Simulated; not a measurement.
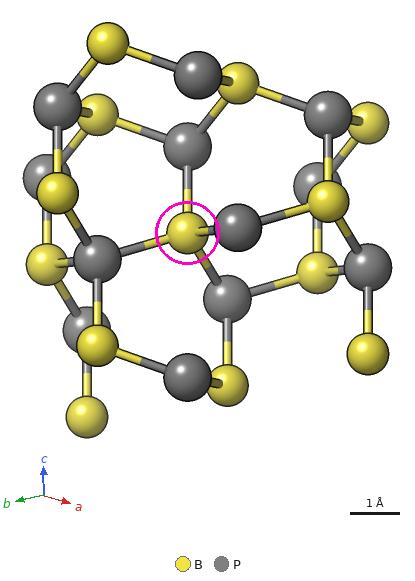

Perfect BP. A ball-and-stick model of the atoms within 4.6 Å of one point, in a slice 5.0 Å thick across the line of sight, seen from a free direction.

The calculation used DFT PBE, scalar-relativistic, plane waves, PAW. Settings: plane-wave cutoff 420 eV; k-point mesh 2 × 2 × 2; occupations gaussian; smearing width 0.01 eV; mesh shifted by (0.5, 0.5, 0.5); no spin polarisation. The cell is small and the k-mesh coarse, so the numbers are rough. A uniform background neutralises the charged cell. The axes drawn are those of the host's conventional cell.

A boron atom is replaced by carbon at the ringed place, in charge state +1. The supercell has 48 sites, and the atoms are relaxed at the host's cell.

> Predict the relaxed surroundings of the defect.

In the host the B atom has 4 P at 1.96 to 1.99 Å; the C atom ends with 4 P at 1.93 to 1.96 Å. Of the host's atoms, a phosphorus atom moves furthest from its site, by 0.04 Å.

The relaxed defect, seen from the same direction:

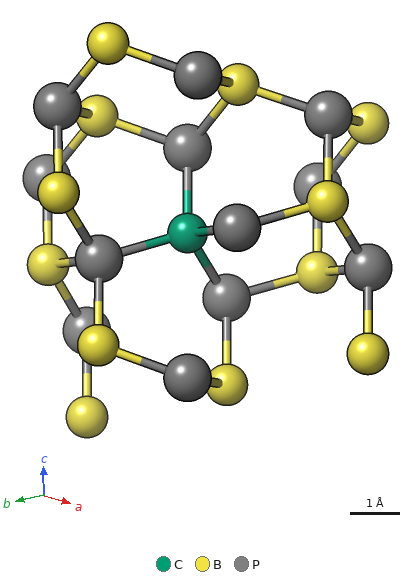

Wall times with 48 atoms in the input, where recorded: PBE single point, 6.1 s; PBE relaxation, 39 s. They ran on 4 threads of Arm Neoverse V1. Each time covers all that its run computed. The machines were shared, so the times are rough. The program was a development build.
